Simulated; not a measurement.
Band-structure calculation of MoSe2

MoSe2 (R3m, 3 atoms in the cell), computed with DFT, PBE, all-electron LAPW, scalar-relativistic, no spin polarisation.

The structure derives from an entry of the Crystallography Open Database. Figures and captions count atoms from 1; the log counts them from 0 in places.

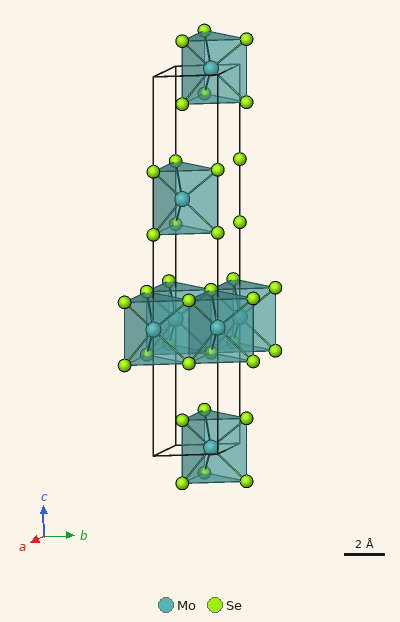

*The structure (polyhedral view of the cell 3 times as large as that of the calculation, set on its symmetry axes, seen slightly off an axis; polyhedra are completed across the faces of the cell).*

**The input**
```yaml
crystal:
  lattice:
    - [1.6460009463, 0.9503190894, 6.464]
    - [-1.6460009463, 0.9503190894, 6.464]
    - [0.0, -1.9006381789, 6.464]
  atoms:
    - { symbol: Mo, position: [0.6667, 0.6667, 0.6667] }
    - { symbol: Se, position: [0.2503666667, 0.2503666667, 0.2503666667] }
    - { symbol: Se, position: [0.4167, 0.4167, 0.4167] }
kpoints:
  mp_grid: { grid: [13, 13, 13] }
  band_path:
    path:
      - [0.0, 0.0, 0.0]
      - [-0.5, -0.5, -0.5]
      - [-0.5, -0.1810760353, -0.8189239647]
      - [-0.1810760353, 0.1810760353, -0.5]
      - [0.0, 0.0, -0.5]
      - [0.0, 0.0, 0.0]
      - [0.0, 0.3405380176, -0.3405380177]
      - [-0.3405380177, 0.0, -0.6594619824]
      - [-0.5, 0.0, -0.5]
    npoints: 14
scf:
  occupations: { method: fermi_dirac, width: 0.08 }
hamiltonian:
  xc: pbe
  pseudopotentials: { kind: all_electron, lapw: { basis_error: 0.001 } }
output:
  forces: true
  stress: true
  eigenvalues: true
  populations: true
  dos: { projected: true, de: 0.2, e_range: [-14, 8] }
```

Launched with:
```bash
dft run input.yaml --threads 1 --pin off --max-ram 4096MiB --backend cpu --events-out ev --progress --plain --runs-dir out
```

**What the program printed**
```
Mo: projections on atomic orbitals take those of the free atom 1s2 2s2 2p6 3s2 3p6 3d10 4s2 4p6 4d5 5s1, of charge +0.00 (hamiltonian.pseudopotentials.projection_atoms)
Se: projections on atomic orbitals take those of the free atom 1s2 2s2 2p6 3s2 3p6 3d10 4s2 4p4, of charge +0.00 (hamiltonian.pseudopotentials.projection_atoms)
LAPW: plane waves up to 8.809 Å⁻¹, error target 1.0e-3 eV per atom; small_component_spin mean_spin; Se in spheres of 1.229 Å, 24 of its electrons in bands, Dirac shells []; Mo in spheres of 1.261 Å, 30 of its electrons in bands, Dirac shells [] (how accurate: hamiltonian.pseudopotentials.lapw.basis_error, Limitations)
Engine: dft, aarch64-unknown-linux-gnu
Pseudopotentials: kind: all_electron
Pseudopotential: Mo, LAPW, valence charge 30, lapw/all_electron/scalar/gaussian/Mo, Koelling and Harmon's equation, gaussian nucleus
Pseudopotential: Se, LAPW, valence charge 24, lapw/all_electron/scalar/gaussian/Se, Koelling and Harmon's equation, gaussian nucleus
Functional definition: PBE
  parameter kappa = 0.804
  parameter beta = 0.06672455060314922
  exchange = pbe_x(kappa = kappa, mu = beta*pi^2/3)
  correlation = pbe_c(beta = beta)
Crystal: 3 atoms, lattice volume = 60.667 Å³
Basis set: ecut = 295.6789174683903 eV, 709 PW (Γ), FFT grids on a1−a3, a2−a3, a3, exchange–correlation at level 2
Bands: 47, of which v1, the nominal top of the filled ones, is band 39 counted from 1 (38 counted from 0)
Symmetry: 6 space group operations
Space group: R3m (ITA 160), of the structure as read, at distance tolerance 3.9e-5 Å
k-points: 231 of 2197 (time reversal used)
Non-local potential: Mo, projectors of the file, none
Non-local potential: Se, projectors of the file, none
Initial density: superposition of atomic densities (chi_scale 0.1, normalization cell, long waves kept (reshape's long-wave potential 0.18 eV rms))
Initial wavefunctions: plane waves of lowest kinetic energy (no species holds an atomic orbital)
Functional: x = pbe(κ = 0.804, μ = 0.2195149727645171), c = pbe(β = 0.06672455060314922)
iter 1 solved again at ethr=2.68e-3 eV; its pass at ethr=1.00e-1 eV (dr2=2.09e0 eV) is discarded
SCF iter   1: F=—  HF=-242431.999445 eV  |F-HF|=—  |Δ(HF+E_count)|=         —  Δρ=5.14e-2  dr2=2.09e0  ethr=2.68e-3  ⟨swp⟩=2.0  Hψ=67631  notcnv=0
preconditioner: auto → Resta (q_TF=auto, 2.845 Å⁻¹)  ε∞=4.3  [insulator: Δε(μ)=0.879 eV  Ē_g=11.177 eV  σ=0.080 eV  W_gap=0.99  n_scr=28 (ndim 8)  ℏωp=20.2 eV  f_vac=0.141  D(μ)=0.00/eV (n_scr^D=0)  ε∞_Penn≈4.3]
SCF iter   2: F=—  HF=-242431.567394 eV  |F-HF|=—  |Δ(HF+E_count)|=   4.32e-1  Δρ=2.98e-2  dr2=2.57e0  ethr=2.68e-3  ⟨swp⟩=2.8  Hψ=34184  notcnv=0
SCF iter   3: F=—  HF=-242431.180113 eV  |F-HF|=—  |Δ(HF+E_count)|=   3.87e-1  Δρ=1.68e-2  dr2=2.57e-1  ethr=2.68e-3  ⟨swp⟩=2.1  Hψ=30275  notcnv=0
iter 4 solved again at ethr=1.54e-5 eV; its pass at ethr=3.30e-4 eV (dr2=1.20e-2 eV) is discarded
SCF iter   4: F=—  HF=-242431.115330 eV  |F-HF|=—  |Δ(HF+E_count)|=         —  Δρ=2.58e-3  dr2=1.21e-2  ethr=1.54e-5  ⟨swp⟩=2.0  Hψ=56113  notcnv=0
the basis was enlarged: its passes take 277.0 KiB over the memory plan, 1 of 1 planned eigensolver slots
SCF iter   5: F=—  HF=-242431.115619 eV  |F-HF|=—  |Δ(HF+E_count)|=   2.89e-4  Δρ=1.54e-3  dr2=2.76e-3  ethr=1.54e-5  ⟨swp⟩=2.0  Hψ=32141  notcnv=0
SCF iter   6: F=—  HF=-242431.115406 eV  |F-HF|=—  |Δ(HF+E_count)|=   2.13e-4  Δρ=7.75e-4  dr2=7.39e-4  ethr=3.54e-6  ⟨swp⟩=2.0  Hψ=32139  notcnv=0
SCF iter   7: F=—  HF=-242431.115540 eV  |F-HF|=—  |Δ(HF+E_count)|=   1.34e-4  Δρ=1.90e-4  dr2=7.15e-5  ethr=9.47e-7  ⟨swp⟩=2.6  Hψ=32354  notcnv=0
SCF iter   8: F=—  HF=-242431.115569 eV  |F-HF|=—  |Δ(HF+E_count)|=   2.85e-5  Δρ=1.18e-4  dr2=2.10e-5  ethr=9.16e-8  ⟨swp⟩=3.0  Hψ=32690  notcnv=0
SCF iter   9: F=—  HF=-242431.115574 eV  |F-HF|=—  |Δ(HF+E_count)|=   5.01e-6  Δρ=2.26e-5  dr2=5.57e-7  ethr=2.69e-8  ⟨swp⟩=3.0  Hψ=32878  notcnv=0
SCF iter  10: F=—  HF=-242431.115575 eV  |F-HF|=—  |Δ(HF+E_count)|=   6.14e-7  Δρ=9.10e-6  dr2=1.19e-7  ethr=7.15e-10  ⟨swp⟩=3.0  Hψ=33659  notcnv=0
SCF iter  11: F=-242431.115575 eV  HF=-242431.115575 eV  |F-HF|=1.71e-8  |Δ(HF+E_count)|=   3.19e-8  Δρ=3.81e-6  dr2=1.24e-8  ethr=1.53e-10  ⟨swp⟩=3.0  Hψ=33308  notcnv=0
SCF 1 converged in 11 iterations: F = -242431.115575 eV  dr2 = 1.24e-8
```

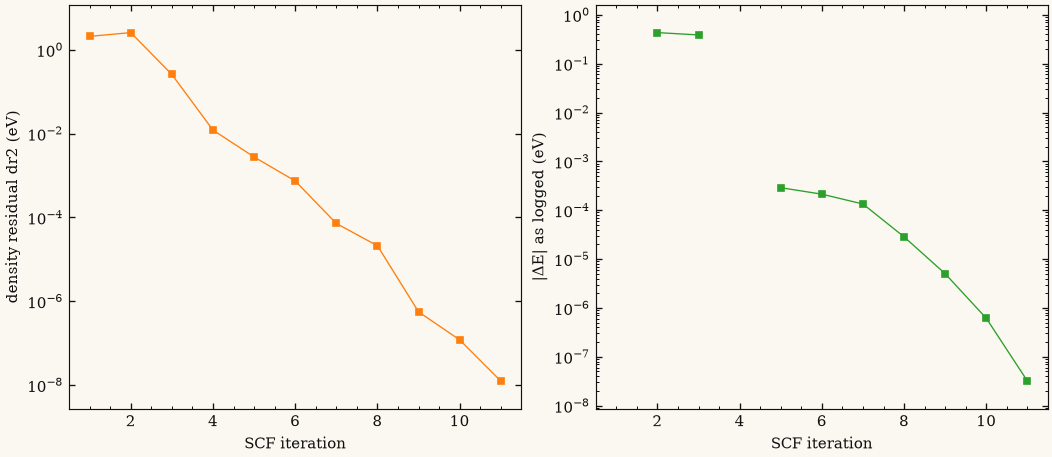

*Convergence of the self-consistent field: density residual dr2 and size of the energy change against the SCF iteration.*

The residual falls almost steadily, with no more than small rises.

```
NSCF: frozen V_eff on 113 k-points
SCF converged after 11 iterations
Free energy (F): -242431.115575 eV
Harris-Foulkes:  -242431.115575 eV  (|F-HF|=1.71e-8)
Internal energy: -242431.115457 eV  (E = F + TS)
E sigma→0 (E₀):  -242431.115516 eV
Entropy (-TS):   -0.000117 eV (-0.039 meV/atom)
Fermi energy:    13.949379 eV
--- Per-component energies (eV) ---
  E_band       = -7374.680459
  E_kinetic    = 249573.083581
  E_xc         = -8164.990087
  E_electrostatic = -483839.208952  (all electrons and nuclei)
  E_smearing   = -0.000117  (= −TS)
  E_closure    = 0.000000  (closes the sum)
  E_atoms      = -242411.267239  (free atoms, spherical and without spin; not in F)
  Σ components = -242431.115575   (vs F -242431.115575, Δ=0.00e0)
  Basis errors (estimates in eV, not in F): energy 4.3e-4 per atom: plane waves 3.9e-4 (2.2e-4 summed), levels above the bands 1.4e-49, relativity 4.9e-8, radial functions 4.4e-5, core shells 1.5e-6; eigenvalues (radial functions only) 1.0e-6; not estimated: angular momenta, meshes, grids; target (lapw.basis_error) 1.0e-3; muffin-tin radii Se 1.229 Å, Mo 1.261 Å
--- Forces (eV/Å), atoms counted from 1 ---
  atom   1  Mo    -0.00000000    -0.00000000     0.11062789
  atom   2  Se    -0.00000000     0.00000000    -1.12221029
  atom   3  Se    -0.00000000    -0.00000000     1.01159912
  max |Σ_I F_I| component: 1.67e-5 eV/Å
--- Stress (GPa, compression-positive) ---
        5.979266       0.000000       0.000000
        0.000000       5.979266      -0.000000
        0.000000      -0.000000      11.108676
  P = ⅓ Tr σ = 7.6891 GPa (76.891 kbar)
--- Band table (eV; the first three rows and the last of 231) ---
  k-point 0: bands = ["-362.5237", "-362.4981", "-362.4981", "-204.3963", "-204.3963", "-204.3903", "-204.3732", "-204.3732", "-194.6145", "-194.6127", "-134.1000", "-134.1000", "-134.0986", "-134.0986", "-134.0468", "-134.0442", "-47.7020", "-34.3290", "-34.3290", "-34.3272", "-34.3272", "-34.2913", "-34.2913", "-34.2885", "-34.2885", "-34.2760", "-34.2717", "-21.8749", "-21.6994", "-21.6994", "-1.4765", "-0.0081", "6.9509", "10.6704", "10.6704", "11.7236", "11.7236", "12.5074", "12.6930", "15.9549", "15.9549", "16.4276", "16.4276", "18.7419", "21.4659", "21.6388", "24.0762"]
  k-point 1: bands = ["-362.5237", "-362.4981", "-362.4981", "-204.3963", "-204.3963", "-204.3903", "-204.3732", "-204.3732", "-194.6145", "-194.6127", "-134.1000", "-134.1000", "-134.0986", "-134.0986", "-134.0468", "-134.0442", "-47.7006", "-34.3290", "-34.3287", "-34.3272", "-34.3269", "-34.2914", "-34.2914", "-34.2886", "-34.2886", "-34.2759", "-34.2715", "-21.8713", "-21.7156", "-21.7030", "-1.3917", "0.0273", "7.0551", "10.4645", "10.7565", "11.3778", "11.5841", "12.4912", "12.8699", "15.7874", "15.9995", "16.0836", "16.3037", "19.2354", "21.7012", "21.9819", "23.8644"]
  k-point 2: bands = ["-362.5237", "-362.4981", "-362.4981", "-204.3963", "-204.3963", "-204.3903", "-204.3732", "-204.3732", "-194.6145", "-194.6127", "-134.1000", "-134.1000", "-134.0986", "-134.0986", "-134.0468", "-134.0442", "-47.6968", "-34.3289", "-34.3280", "-34.3272", "-34.3262", "-34.2915", "-34.2915", "-34.2889", "-34.2886", "-34.2756", "-34.2712", "-21.8613", "-21.7600", "-21.7130", "-1.1471", "0.1293", "7.3404", "9.9494", "10.7229", "11.0016", "11.2433", "12.4494", "12.8184", "15.2689", "15.7396", "15.9788", "16.3998", "20.1220", "21.9507", "22.5829", "23.4689"]
  k-point 230: bands = ["-362.5237", "-362.4981", "-362.4981", "-204.3963", "-204.3963", "-204.3903", "-204.3732", "-204.3732", "-194.6145", "-194.6127", "-134.1000", "-134.1000", "-134.0986", "-134.0986", "-134.0468", "-134.0442", "-47.7006", "-34.3290", "-34.3287", "-34.3272", "-34.3269", "-34.2914", "-34.2914", "-34.2886", "-34.2885", "-34.2757", "-34.2717", "-21.8714", "-21.7156", "-21.7030", "-1.1684", "-0.3237", "8.0391", "10.1577", "10.4460", "10.7397", "11.6121", "11.8032", "13.4524", "15.8125", "16.1037", "16.1229", "16.2363", "19.5634", "22.3610", "23.3438", "23.4251"]
--- Löwdin populations: 3 sites ---
  site symbol       q [e]
     0     Mo     41.8127
     1     Se     34.0094
     2     Se     34.0072
  spilling = 0.001552 (of n_electrons = 110.000000)
```

**File dos.tsv**
```
# E-E_F[eV]	g_bin_mean(E)[states/eV]	N(E)
# format = dft-dos/2
# fermi_ev = 13.949379
# fermi_mp_grid = 13 13 13
# fermi_mp_shift = 0 0 0
# g_bin_mean(E): the states in a bin one row spacing wide, centred on E, divided by that spacing. States that the method places at a single energy (under output.dos.method: tetrahedron, those of a tetrahedron whose four corners have one energy) are counted whole in the row whose bin holds that energy (on the edge of two bins, in the lower row). The sum of g_bin_mean over a run of rows, times the row spacing, is the number of states from half a spacing under the first of them to half a spacing over the last (a plain sum, not the trapezoid rule).
-14.000000	1.775734e0	6.098516e1
-13.800000	2.418647e0	6.141573e1
-13.600000	3.539807e0	6.197224e1
-13.400000	4.251275e0	6.279236e1
-13.200000	3.836572e0	6.370475e1
-13.000000	2.373775e-2	6.400000e1
-12.800000	0.000000e0	6.400000e1
-12.600000	0.000000e0	6.400000e1
-12.400000	0.000000e0	6.400000e1
-12.200000	0.000000e0	6.400000e1
-12.000000	0.000000e0	6.400000e1
-11.800000	0.000000e0	6.400000e1
-11.600000	0.000000e0	6.400000e1
-11.400000	0.000000e0	6.400000e1
-11.200000	0.000000e0	6.400000e1
-11.000000	0.000000e0	6.400000e1
-10.800000	0.000000e0	6.400000e1
-10.600000	0.000000e0	6.400000e1
-10.400000	0.000000e0	6.400000e1
-10.200000	0.000000e0	6.400000e1
-10.000000	0.000000e0	6.400000e1
-9.800000	0.000000e0	6.400000e1
-9.600000	0.000000e0	6.400000e1
-9.400000	0.000000e0	6.400000e1
-9.200000	0.000000e0	6.400000e1
-9.000000	0.000000e0	6.400000e1
-8.800000	0.000000e0	6.400000e1
-8.600000	0.000000e0	6.400000e1
-8.400000	0.000000e0	6.400000e1
-8.200000	0.000000e0	6.400000e1
-8.000000	0.000000e0	6.400000e1
-7.800000	0.000000e0	6.400000e1
-7.600000	0.000000e0	6.400000e1
-7.400000	0.000000e0	6.400000e1
-7.200000	0.000000e0	6.400000e1
-7.000000	1.915818e-2	6.400000e1
-6.800000	2.565908e-1	6.401544e1
-6.600000	1.156629e0	6.415781e1
-6.400000	1.590743e0	6.443579e1
-6.200000	2.971285e0	6.481252e1
-6.000000	2.773852e0	6.549972e1
-5.800000	3.307042e0	6.610687e1
-5.600000	1.989633e0	6.664223e1
-5.400000	1.046115e0	6.693386e1
-5.200000	8.542916e-1	6.710757e1
-5.000000	1.801664e0	6.729372e1
-4.800000	4.050715e0	6.794259e1
-4.600000	3.463926e0	6.878920e1
-4.400000	1.334407e0	6.919238e1
-4.200000	1.924968e0	6.949203e1
-4.000000	3.635004e0	6.996705e1
-3.800000	3.887551e0	7.092866e1
-3.600000	1.919673e0	7.141560e1
-3.400000	1.542269e0	7.176076e1
-3.200000	1.947864e0	7.207694e1
-3.000000	1.861408e0	7.251801e1
-2.800000	3.522114e0	7.291787e1
-2.600000	3.892638e0	7.383289e1
-2.400000	2.873564e0	7.444975e1
-2.200000	2.527030e0	7.497896e1
-2.000000	2.215367e0	7.549272e1
-1.800000	1.940273e0	7.582743e1
-1.600000	3.851899e0	7.648093e1
-1.400000	2.576396e0	7.710853e1
-1.200000	1.779476e0	7.755122e1
-1.000000	9.536891e-1	7.783137e1
-0.800000	3.048732e-1	7.792730e1
-0.600000	1.816396e-1	7.797511e1
-0.400000	4.625263e-2	7.799956e1
-0.200000	0.000000e0	7.800000e1
0.000000	0.000000e0	7.800000e1
0.200000	0.000000e0	7.800000e1
0.400000	0.000000e0	7.800000e1
0.600000	5.691142e-1	7.801311e1
0.800000	2.065757e0	7.828519e1
1.000000	3.859707e0	7.880437e1
1.200000	2.623596e0	7.960137e1
1.400000	4.686545e0	8.034054e1
1.600000	3.432088e0	8.116638e1
1.800000	3.491785e0	8.171723e1
2.000000	3.031785e0	8.244610e1
2.200000	2.857747e0	8.307438e1
2.400000	2.177600e0	8.357476e1
2.600000	1.523526e0	8.391490e1
2.800000	1.215100e0	8.418789e1
3.000000	1.004713e0	8.441323e1
3.200000	2.482618e0	8.463451e1
3.400000	3.592549e0	8.543875e1
3.600000	1.355226e0	8.589031e1
3.800000	3.054438e-2	8.600000e1
4.000000	0.000000e0	8.600000e1
4.200000	0.000000e0	8.600000e1
4.400000	0.000000e0	8.600000e1
4.600000	7.986273e-2	8.600035e1
4.800000	3.023028e-1	8.604313e1
5.000000	4.436881e-1	8.611714e1
5.200000	5.964041e-1	8.622118e1
5.400000	8.507497e-1	8.636245e1
5.600000	1.060892e0	8.656459e1
5.800000	9.311536e-1	8.676091e1
6.000000	8.170431e-1	8.693989e1
6.200000	7.393918e-1	8.708983e1
6.400000	8.799437e-1	8.724503e1
6.600000	1.368129e0	8.746077e1
6.800000	1.869885e0	8.779288e1
7.000000	2.050185e0	8.818651e1
7.200000	2.042650e0	8.860552e1
7.400000	2.037653e0	8.900445e1
7.600000	1.967661e0	8.941053e1
7.800000	1.913590e0	8.979740e1
8.000000	2.143656e0	9.019829e1
```

**File populations.tsv**
```
# site	symbol	l	j	q
# orbitals = lowdin
# n_electrons = 110.000000
# spilling = 0.001552
# projection_atom_Mo: 1s2 2s2 2p6 3s2 3p6 3d10 4s2 4p6 4d5 5s1
# projection_atom_Se: 1s2 2s2 2p6 3s2 3p6 3d10 4s2 4p4
0	Mo	0_1S	-	1.999998
0	Mo	0_2S	-	1.999902
0	Mo	0_3S	-	1.998275
0	Mo	0_4S	-	1.965123
0	Mo	0_5S	-	0.531438
0	Mo	1_2P	-	6.000000
0	Mo	1_3P	-	5.999971
0	Mo	1_4P	-	5.994653
0	Mo	2_3D	-	9.999975
0	Mo	2_4D	-	5.323356
1	Se	0_1S	-	1.999994
1	Se	0_2S	-	1.999692
1	Se	0_3S	-	1.993569
1	Se	0_4S	-	1.800170
1	Se	1_2P	-	5.999996
1	Se	1_3P	-	5.998721
1	Se	1_4P	-	4.217877
1	Se	2_3D	-	9.999355
2	Se	0_1S	-	1.999994
2	Se	0_2S	-	1.999696
2	Se	0_3S	-	1.993636
2	Se	0_4S	-	1.801702
2	Se	1_2P	-	5.999996
2	Se	1_3P	-	5.998733
2	Se	1_4P	-	4.214042
2	Se	2_3D	-	9.999365
```

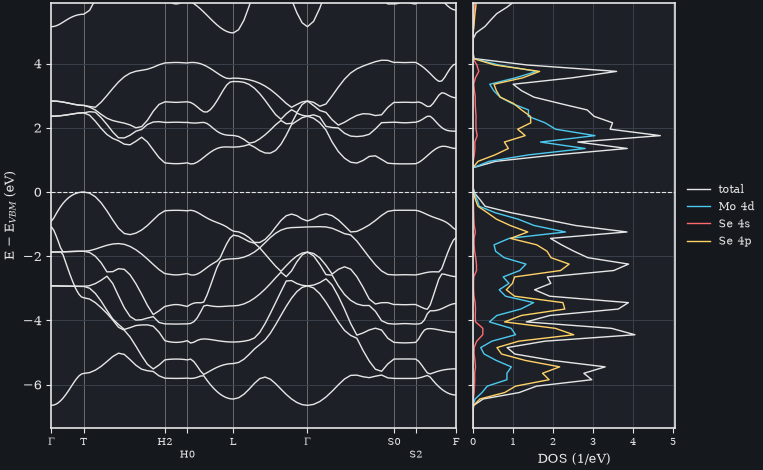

*Band structure along Γ–T–H2–H0–L–Γ–S0–S2–F and density of states (projected on atomic shells), with energies from the valence-band top.*

There is a gap of 0.87 eV on this path, indirect, from T to between H0 and L.

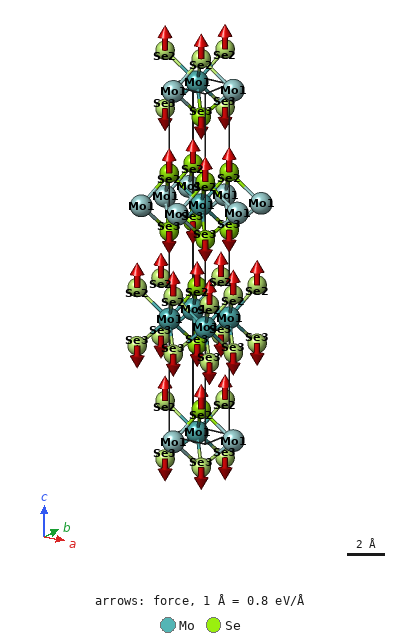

*Forces on the atoms as red arrows (ball-and-stick view of the cell 3 times as large as that of the calculation, set on its symmetry axes, seen slightly off an axis; neighbours outside the cell are drawn fainter; atoms are numbered from 1 in the order of the input).*

The largest act on Se2 (1.12 eV/Å); Se3 (1.01 eV/Å). The geometry is not a stationary point of this energy.

**Summary**

- outcome: converged
- space group (tolerance 0.01 Å): R3m (160)
- electrons in bands: 78
- free energy: −242431.1156 eV
- Fermi energy: 13.949 eV
- pressure: 7.69 GPa
- electronic character: gap of 0.87 eV
- largest force (length of the vector): 1.122 eV/Å
- hardware: 1 thread of Arm Neoverse V2, 24 GiB of memory available, shared host
- wall time: 5.7 min
- peak memory: 1.3 GiB
